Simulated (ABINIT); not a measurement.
## G0W0 calculation, with input and output: Ge (part 3 of 3)

Continued. System: Ge (4 atoms in the cell). Method: Kohn-Sham DFT of a periodic cell, PBEsol, PseudoDojo NC SR PBEsol v0.4 stringent, G0W0, no spin polarisation (ABINIT 10.8.3); cutoff 1687.11 eV, 3×3×1 k-mesh, fixed occupations. The structure derives from a Materials Project entry. The settings are looser than a standard set-up, so the numbers are not reference values.

Geometry of the input (Å; fractional positions):
```
3.9976  0.0000  0.0000
-1.9988  3.4620  0.0000
0.0000  0.0000  6.5994
Ge 0.3333  0.6667  0.9371
Ge 0.6667  0.3333  0.4371
Ge 0.3333  0.6667  0.5629
Ge 0.6667  0.3333  0.0629
```

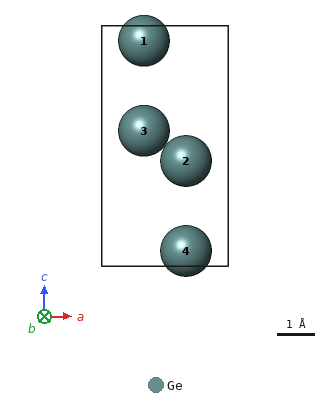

The input geometry (spheres-only view of the cell of the calculation, along the b axis; atoms are numbered from 1 in the order of the input). An atom can appear more than once, as a periodic image.

## What the program printed, continued
```
  4.1576E+00  4.1919E+00  4.1930E+00  4.2042E+00  4.2042E+00  4.2368E+00
  4.2368E+00  4.2377E+00  4.2392E+00  4.2458E+00  4.2555E+00  4.2555E+00
  4.2588E+00  4.2588E+00  4.2737E+00  4.2737E+00  4.2821E+00  4.2821E+00
  4.3073E+00  4.3082E+00  4.3082E+00  4.3406E+00  4.3406E+00  4.3444E+00
  4.3444E+00  4.3486E+00  4.4102E+00  4.4132E+00  4.4221E+00  4.4430E+00
  4.4467E+00  4.4467E+00  4.4651E+00  4.4651E+00  4.5238E+00  4.5382E+00
  4.5382E+00  4.5480E+00  4.5510E+00  4.5510E+00  4.5785E+00  4.6377E+00
  4.6648E+00  4.6649E+00  4.6718E+00  4.6937E+00  4.6940E+00  4.7053E+00
  4.7400E+00
 prteigrs : prtvol=0 or 1, do not print more k-points.

--- !ResultsGS
iteration_state: {dtset: 2, }
comment   : Summary of ground state results
lattice_vectors:
- [  7.5543424,   0.0000000,   0.0000000, ]
- [ -3.7771712,   6.5422524,   0.0000000, ]
- [  0.0000000,   0.0000000,  12.4710169, ]
lattice_lengths: [   7.55434,    7.55434,   12.47102, ]
lattice_angles: [ 90.000,  90.000, 120.000, ] # degrees, (23, 13, 12)
lattice_volume:   6.1634777E+02
convergence: {deltae:  0.000E+00, res2:  0.000E+00, residm:  9.958E-13, diffor:  0.000E+00, }
etotal    :  -1.11783132E+03
entropy   :   0.00000000E+00
fermie    :   2.25035196E-01
cartesian_stress_tensor: null
pressure_GPa: null
xred      :
- [  3.3333E-01,   6.6667E-01,   9.3710E-01, Ge]
- [  6.6667E-01,   3.3333E-01,   4.3710E-01, Ge]
- [  3.3333E-01,   6.6667E-01,   5.6290E-01, Ge]
- [  6.6667E-01,   3.3333E-01,   6.2901E-02, Ge]
cartesian_forces: null
force_length_stats: {min: null, max: null, mean: null, }
...

 Integrated electronic density in atomic spheres:
 ------------------------------------------------
 Atom  Sphere_radius  Integrated_density
    1        2.00000         19.57224637
    2        2.00000         19.57224637
    3        2.00000         19.57224637
    4        2.00000         19.57224637
================================================================================

 ----iterations are completed or convergence reached----

 Mean square residual over all n,k,spin=   38.149E-14; max=  99.579E-14
 reduced coordinates (array xred) for    4 atoms
       0.333333333333      0.666666666667      0.937098750000
       0.666666666667      0.333333333333      0.437098750000
       0.333333333333      0.666666666667      0.562901250000
       0.666666666667      0.333333333333      0.062901250000

 cartesian coordinates (angstrom) at end:
    1     -0.00000000003333     2.30800726266667     6.18426882772256
    2      1.99879292153333     1.15400363133333     2.88457985272256
    3     -0.00000000003333     2.30800726266667     3.71479809727744
    4      1.99879292153333     1.15400363133333     0.41510912227744
 length scales=  1.889726125908  1.889726125908  1.889726125908 bohr
              =  1.000000000000  1.000000000000  1.000000000000 angstroms
 Eigenvalues (hartree) for nkpt=   3  k points:
 kpt#   1, nband=355, wtk=  0.11111, kpt=  0.0000  0.0000  0.0000 (reduced coord)
  -5.77932   -5.77930   -5.77926   -5.77924   -3.84341   -3.84341   -3.84339   -3.84339
  -3.84307   -3.84307   -3.84306   -3.84306   -3.84306   -3.84302   -3.84281   -3.84277
  -0.68652   -0.68652   -0.68517   -0.68517   -0.68469   -0.68418   -0.68410   -0.68410
  -0.68227   -0.68227   -0.67763   -0.67763   -0.67683   -0.67646   -0.67646   -0.67621
  -0.67570   -0.67570   -0.67463   -0.67463   -0.24392   -0.16939   -0.05258    0.17147
   0.17147    0.22105    0.22208    0.22504    0.22985    0.22985    0.30792    0.30792
   0.32700    0.39108    0.39108    0.44471    0.49474    0.49474    0.52884    0.55897
   0.57242    0.57242    0.57523    0.62606    0.74523    0.74523    0.78339    0.79093
   0.79093    0.86633    0.86633    0.88442    0.88442    0.95707    0.99094    1.00267
   1.00377    1.16249    1.16249    1.18901    1.20294    1.20294    1.22210    1.22776
   1.22776    1.24240    1.26178    1.26178    1.30645    1.35745    1.35745    1.36736
   1.36736    1.39937    1.39937    1.41403    1.41403    1.44358    1.44465    1.46083
   1.47208    1.47208    1.49673    1.49673    1.55521    1.61106    1.61258    1.62024
   1.67417    1.67417    1.67769    1.67769    1.68489    1.68489    1.69205    1.70556
   1.70791    1.70791    1.71341    1.71438    1.71438    1.71508    1.73885    1.73955
   1.73955    1.76214    1.76214    1.77496    1.77635    1.77635    1.79083    1.87609
   1.92188    1.92188    1.93120    1.93120    1.94248    2.03344    2.07377    2.10508
   2.11788    2.11788    2.12694    2.12694    2.15165    2.19762    2.19762    2.19804
   2.19804    2.20931    2.20931    2.22068    2.22451    2.22563    2.22563    2.27558
   2.27558    2.28779    2.30081    2.30081    2.34040    2.36659    2.36659    2.37774
   2.38102    2.39208    2.39208    2.39728    2.39728    2.42607    2.42607    2.49635
   2.53360    2.53566    2.57065    2.74021    2.74626    2.74626    2.75579    2.78896
   2.78896    2.79520    2.80458    2.80458    2.81139    2.81203    2.81203    2.82048
   2.91313    2.91750    2.91750    2.92247    2.92310    2.92310    2.93274    2.96622
   2.96724    2.96724    2.98111    2.98111    3.02512    3.03000    3.04252    3.05138
   3.05138    3.07334    3.07334    3.11146    3.11146    3.12695    3.12695    3.14044
   3.14044    3.14302    3.16887    3.16887    3.17824    3.19845    3.20964    3.21678
   3.21678    3.21759    3.22367    3.22367    3.24716    3.24716    3.26013    3.26013
   3.27617    3.27786    3.27786    3.29600    3.29600    3.30038    3.31521    3.33440
   3.36003    3.36413    3.36413    3.39392    3.39392    3.40964    3.41385    3.43066
   3.43066    3.43238    3.44688    3.44688    3.45204    3.45204    3.47270    3.47270
   3.47705    3.48916    3.52032    3.56009    3.56009    3.56249    3.56249    3.60118
   3.60118    3.61791    3.61791    3.62287    3.63516    3.63808    3.63808    3.65207
   3.65207    3.66087    3.66087    3.68382    3.68468    3.69282    3.69591    3.70130
   3.70130    3.70357    3.70357    3.71872    3.71872    3.73314    3.77449    3.84828
   3.85869    3.85903    3.90651    3.90651    3.93129    3.93129    3.93780    3.93780
   3.94285    3.94285    3.97642    3.98870    4.01477    4.05260    4.05260    4.05441
   4.08206    4.08835    4.08835    4.09143    4.09539    4.09539    4.10166    4.11625
   4.11625    4.15765    4.15765    4.19188    4.19302    4.20422    4.20422    4.23684
   4.23684    4.23770    4.23917    4.24582    4.25552    4.25552    4.25877    4.25877
   4.27367    4.27367    4.28208    4.28208    4.30729    4.30815    4.30815    4.34058
   4.34058    4.34442    4.34442    4.34858    4.41022    4.41320    4.42213    4.44295
   4.44672    4.44672    4.46507    4.46507    4.52382    4.53820    4.53820    4.54795
   4.55097    4.55097    4.57854    4.63766    4.66482    4.66488    4.67182    4.69373
   4.69399    4.70527    4.74003
 prteigrs : prtvol=0 or 1, do not print more k-points.

================================================================================
== DATASET  3 ==================================================================

--- !DatasetInfo
iteration_state: {dtset: 3, }
dimensions: {natom: 4, nkpt: 3, mband: 323, nsppol: 1, nspinor: 1, nspden: 1, mpw: 6617, }
cutoff_energies: {ecut:  37.0, pawecutdg:  -1.0, }
electrons: {nelect:   8.80000000E+01, charge:   0.00000000E+00, occopt:   1.00000000E+00, tsmear:   1.00000000E-02, }
meta: {optdriver: 3, gwcalctyp: 2, }
...

 mkfilename : getwfk/=0, take file _WFK from output of DATASET   2.

 SCREENING: Calculation of the susceptibility and dielectric matrices

 Based on a program developped by R.W. Godby, V. Olevano, G. Onida, and L. Reining.
 Incorporated in ABINIT by V. Olevano, G.-M. Rignanese, and M. Torrent.

 Real(R)+Recip(G) space primitive vectors, cartesian coordinates (Bohr,Bohr^-1):
 R(1)=  7.5543424  0.0000000  0.0000000  G(1)=  0.1323742  0.0764263  0.0000000
 R(2)= -3.7771712  6.5422524  0.0000000  G(2)=  0.0000000  0.1528526  0.0000000
 R(3)=  0.0000000  0.0000000 12.4710169  G(3)=  0.0000000  0.0000000  0.0801859
 Unit cell volume ucvol=  6.1634777E+02 bohr^3
 Angles (23,13,12)=  9.00000000E+01  9.00000000E+01  1.20000000E+02 degrees

--- Pseudopotential description ------------------------------------------------
- pspini: atom type   1  psp file is ./Ge.upf
  32.00000  22.00000  180301                  znucl, zion, pspdat
12 -116133 2 -1 1560                          pspcod,pspxc,lmax,lloc,mmax
     nproj     2     2     2

--------------------------------------------------------------------------------

 ==== K-mesh for the wavefunctions ====
 Number of points in the irreducible wedge :     3
 Reduced coordinates and weights :

     1)     0.00000000E+00  0.00000000E+00  0.00000000E+00       0.11111
     2)     3.33333333E-01  0.00000000E+00  0.00000000E+00       0.66667
     3)     3.33333333E-01  3.33333333E-01  0.00000000E+00       0.22222

 Together with 24 symmetry operations and time-reversal symmetry
 yields     9 points in the full Brillouin Zone.

 ==== Q-mesh for the screening function ====
 Number of points in the irreducible wedge :     3
 Reduced coordinates and weights :

     1)     0.00000000E+00  0.00000000E+00  0.00000000E+00       0.11111
     2)     3.33333333E-01  0.00000000E+00  0.00000000E+00       0.66667
     3)     3.33333333E-01  3.33333333E-01  0.00000000E+00       0.22222

 Together with 24 symmetry operations and time-reversal symmetry
 yields     9 points in the full Brillouin Zone.

 setmesh: FFT mesh size selected  =    25x   25x   48
          total number of points  =        30000

 vcoul_init : cutoff-mode = AUXILIARY_FUNCTION
 q-points for optical limit:   1
     1)      0.000010    0.000020    0.000030

 Number of electrons calculated from density =   87.9497; Expected =   88.0000
 average of density, n =  0.142695
 r_s =    1.1871
 omega_plasma =   36.4384 [eV]

 calculating chi0 at frequencies [eV] :
  1    0.000000E+00    0.000000E+00
  2    1.304348E+00    0.000000E+00
  3    2.608696E+00    0.000000E+00
  4    3.913043E+00    0.000000E+00
  5    5.217391E+00    0.000000E+00
  6    6.521739E+00    0.000000E+00
  7    7.826087E+00    0.000000E+00
  8    9.130435E+00    0.000000E+00
  9    1.043478E+01    0.000000E+00
 10    1.173913E+01    0.000000E+00
 11    1.304348E+01    0.000000E+00
 12    1.434783E+01    0.000000E+00
 13    1.565217E+01    0.000000E+00
 14    1.695652E+01    0.000000E+00
 15    1.826087E+01    0.000000E+00
 16    1.956522E+01    0.000000E+00
 17    2.086957E+01    0.000000E+00
 18    2.217391E+01    0.000000E+00
 19    2.347826E+01    0.000000E+00
 20    2.478261E+01    0.000000E+00
 21    2.608696E+01    0.000000E+00
 22    2.739130E+01    0.000000E+00
 23    2.869565E+01    0.000000E+00
 24    3.000000E+01    0.000000E+00
 25    0.000000E+00    4.382209E+00
 26    0.000000E+00    1.034547E+01
 27    0.000000E+00    1.846023E+01
 28    0.000000E+00    2.950270E+01
 29    0.000000E+00    4.452919E+01
 30    0.000000E+00    6.497709E+01
 31    0.000000E+00    9.280238E+01
 32    0.000000E+00    1.306668E+02

--------------------------------------------------------------------------------
  q-point number  1        q = ( 0.000000, 0.000000, 0.000000) [r.l.u.]
--------------------------------------------------------------------------------
 For q-point:  0.000010 0.000020 0.000030
  dielectric constant =   1.07895E+04
  dielectric constant without local fields =   1.93831E+04

  Average fulfillment of the sum rule on Im[epsilon] for q-point    1 :     44.74  [%]
--------------------------------------------------------------------------------
  q-point number  2        q = ( 0.333333, 0.000000, 0.000000) [r.l.u.]
--------------------------------------------------------------------------------
  Average fulfillment of the sum rule on Im[epsilon] for q-point    2 :     46.73  [%]

--------------------------------------------------------------------------------
  q-point number  3        q = ( 0.333333, 0.333333, 0.000000) [r.l.u.]
--------------------------------------------------------------------------------
  Average fulfillment of the sum rule on Im[epsilon] for q-point    3 :     45.63  [%]

================================================================================
== DATASET  4 ==================================================================

--- !DatasetInfo
iteration_state: {dtset: 4, }
dimensions: {natom: 4, nkpt: 3, mband: 323, nsppol: 1, nspinor: 1, nspden: 1, mpw: 14415, }
cutoff_energies: {ecut:  62.0, pawecutdg:  -1.0, }
electrons: {nelect:   8.80000000E+01, charge:   0.00000000E+00, occopt:   1.00000000E+00, tsmear:   1.00000000E-02, }
meta: {optdriver: 4, gwcalctyp: 2, }
...

 mkfilename : getwfk/=0, take file _WFK from output of DATASET   2.

 mkfilename : getscr/=0, take file _SCR from output of DATASET   3.

 SIGMA: Calculation of the GW corrections

 Based on a program developped by R.W. Godby, V. Olevano, G. Onida, and L. Reining.
 Incorporated in ABINIT by V. Olevano, G.-M. Rignanese, and M. Torrent.

 Real(R)+Recip(G) space primitive vectors, cartesian coordinates (Bohr,Bohr^-1):
 R(1)=  7.5543424  0.0000000  0.0000000  G(1)=  0.1323742  0.0764263  0.0000000
 R(2)= -3.7771712  6.5422524  0.0000000  G(2)=  0.0000000  0.1528526  0.0000000
 R(3)=  0.0000000  0.0000000 12.4710169  G(3)=  0.0000000  0.0000000  0.0801859
 Unit cell volume ucvol=  6.1634777E+02 bohr^3
 Angles (23,13,12)=  9.00000000E+01  9.00000000E+01  1.20000000E+02 degrees

--- Pseudopotential description ------------------------------------------------
- pspini: atom type   1  psp file is ./Ge.upf
  32.00000  22.00000  180301                  znucl, zion, pspdat
12 -116133 2 -1 1560                          pspcod,pspxc,lmax,lloc,mmax
     nproj     2     2     2

--------------------------------------------------------------------------------

 ==== K-mesh for the wavefunctions ====
 Number of points in the irreducible wedge :     3
 Reduced coordinates and weights :

     1)     0.00000000E+00  0.00000000E+00  0.00000000E+00       0.11111
     2)     3.33333333E-01  0.00000000E+00  0.00000000E+00       0.66667
     3)     3.33333333E-01  3.33333333E-01  0.00000000E+00       0.22222

 Together with 24 symmetry operations and time-reversal symmetry
 yields     9 points in the full Brillouin Zone.

 ==== Q-mesh for screening function ====
 Number of points in the irreducible wedge :     3
 Reduced coordinates and weights :

     1)     0.00000000E+00  0.00000000E+00  0.00000000E+00       0.11111
     2)     3.33333333E-01  0.00000000E+00  0.00000000E+00       0.66667
     3)     3.33333333E-01  3.33333333E-01  0.00000000E+00       0.22222

 Together with 24 symmetry operations and time-reversal symmetry
 yields     9 points in the full Brillouin Zone.

 vcoul_init : cutoff-mode = AUXILIARY_FUNCTION
 q-points for optical limit:   1
     1)      0.000010    0.000020    0.000030
 setmesh: FFT mesh size selected  =    48x   48x   90
          total number of points  =       207360

 Number of electrons calculated from density =   88.0000; Expected =   88.0000
 average of density, n =  0.142777
 r_s =    1.1869
 omega_plasma =   36.4489 [eV]

 === KS Band Gaps ===
  >>>> For spin  1
   Minimum direct gap =   0.1310 [eV], located at k-point      :   0.0000  0.0000  0.0000
   Fundamental gap    =   0.1310 [eV], Top of valence bands at :   0.0000  0.0000  0.0000
                                       Bottom of conduction at :   0.0000  0.0000  0.0000
 SIGMA fundamental parameters:
 CONTOUR DEFORMATION
 number of plane-waves for SigmaX                14415
 number of plane-waves for SigmaC and W            373
 number of plane-waves for wavefunctions         14415
 number of bands                                   323
 number of independent spin polarizations            1
 number of spinorial components                      1
 number of k-points in IBZ                           3
 number of q-points in IBZ                           3
 number of symmetry operations                      24
 number of k-points in BZ                            9
 number of q-points in BZ                            9
 number of frequencies for dSigma/dE                 9
 frequency step for dSigma/dE [eV]                0.25
 number of omega for Sigma on real axis              0
 max omega for Sigma on real axis  [eV]           0.00
 zcut for avoiding poles [eV]                     0.10

 EPSILON^-1 parameters (SCR file):
 dimension of the eps^-1 matrix on file            373
 dimension of the eps^-1 matrix used               373
 number of plane-waves for wavefunctions          6617
 number of bands                                   323
 number of q-points in IBZ                           3
 number of frequencies                              32
 number of real frequencies                         24
 number of imag frequencies                          8

 matrix elements of self-energy operator (all in [eV])

 Perturbative Calculation

--- !SelfEnergy_ee
iteration_state: {dtset: 4, }
kpoint     : [   0.000,    0.000,    0.000, ]
spin       : 1
KS_gap     :    0.131
QP_gap     :   -0.243
Delta_QP_KS:   -0.373
data: !SigmaeeData |
     Band     E0 <VxcDFT>   SigX SigC(E0)      Z dSigC/dE  Sig(E)    E-E0       E
       44   6.124 -15.963 -15.138  -0.522   0.778  -0.286 -15.727   0.236   6.359
       44   0.000   0.000   0.000   0.000   0.000   0.000   0.000   0.000   0.000
       45   6.254 -13.756 -11.454  -2.479   0.776  -0.288 -13.893  -0.138   6.117
       45   0.000   0.000   0.000   0.000   0.000   0.000   0.000   0.000   0.000
       46   6.254 -13.756 -11.454  -2.479   0.776  -0.288 -13.893  -0.138   6.117
       46   0.000   0.000   0.000   0.000   0.000   0.000   0.000   0.000   0.000
...

== END DATASET(S) ==============================================================
================================================================================

 -outvars: echo values of variables after computation  --------
            acell      1.8897261259E+00  1.8897261259E+00  1.8897261259E+00 Bohr
           etotal1    -1.1178313191E+03
           etotal3     0.0000000000E+00
           etotal4     0.0000000000E+00
            fcart1     2.8514939648E-28 -3.1279905355E-27 -3.0431237957E-03
                      -8.5544818944E-28  5.4328256669E-27 -3.0431237957E-03
                      -8.5544818944E-28 -5.1035635052E-27  3.0431237957E-03
                       1.4257469824E-27  2.7987283739E-27  3.0431237957E-03
            fcart3     0.0000000000E+00  0.0000000000E+00  0.0000000000E+00
                       0.0000000000E+00  0.0000000000E+00  0.0000000000E+00
                       0.0000000000E+00  0.0000000000E+00  0.0000000000E+00
                       0.0000000000E+00  0.0000000000E+00  0.0000000000E+00
            fcart4     0.0000000000E+00  0.0000000000E+00  0.0000000000E+00
                       0.0000000000E+00  0.0000000000E+00  0.0000000000E+00
                       0.0000000000E+00  0.0000000000E+00  0.0000000000E+00
                       0.0000000000E+00  0.0000000000E+00  0.0000000000E+00
            rprim      3.9975858431E+00  0.0000000000E+00  0.0000000000E+00
                      -1.9987929216E+00  3.4620108940E+00  0.0000000000E+00
                       0.0000000000E+00  0.0000000000E+00  6.5993779500E+00
           strten1    -3.4859894142E-04 -3.4859894221E-04  2.8100283698E-04
                       0.0000000000E+00  0.0000000000E+00  2.9687432611E-13
           strten3     0.0000000000E+00  0.0000000000E+00  0.0000000000E+00
                       0.0000000000E+00  0.0000000000E+00  0.0000000000E+00
           strten4     0.0000000000E+00  0.0000000000E+00  0.0000000000E+00
                       0.0000000000E+00  0.0000000000E+00  0.0000000000E+00
           xangst     -3.3333590531E-11  2.3080072627E+00  6.1842688277E+00
                       1.9987929215E+00  1.1540036313E+00  2.8845798527E+00
                      -3.3333590531E-11  2.3080072627E+00  3.7147980973E+00
                       1.9987929215E+00  1.1540036313E+00  4.1510912228E-01
             xred      3.3333333333E-01  6.6666666667E-01  9.3709875000E-01
                       6.6666666667E-01  3.3333333333E-01  4.3709875000E-01
                       3.3333333333E-01  6.6666666667E-01  5.6290125000E-01
                       6.6666666667E-01  3.3333333333E-01  6.2901250000E-02
 Calculation completed.
```

## Results in brief

- outcome: converged
- space group (tolerance 0.01 Å): P6₃/mmc (194)
- electrons treated: 88
- quasiparticle gap: −0.24 eV
- gap on the k-point mesh: 0.13 eV

## Notes

The settings depart from the standard set-up of this series, which can bear on the numbers. Further notes kept with the run: Slow version without MPI-IO support. Processors send data to master; Min real frequency set to default [Ha] = #. Points of doubt noted for this run: k mesh coarse for many body. The mesh needn't hold the band edges, so the true gap of this method can differ.

Hardware: 4 MPI ranks of Arm Neoverse V2. The host was shared with other jobs.
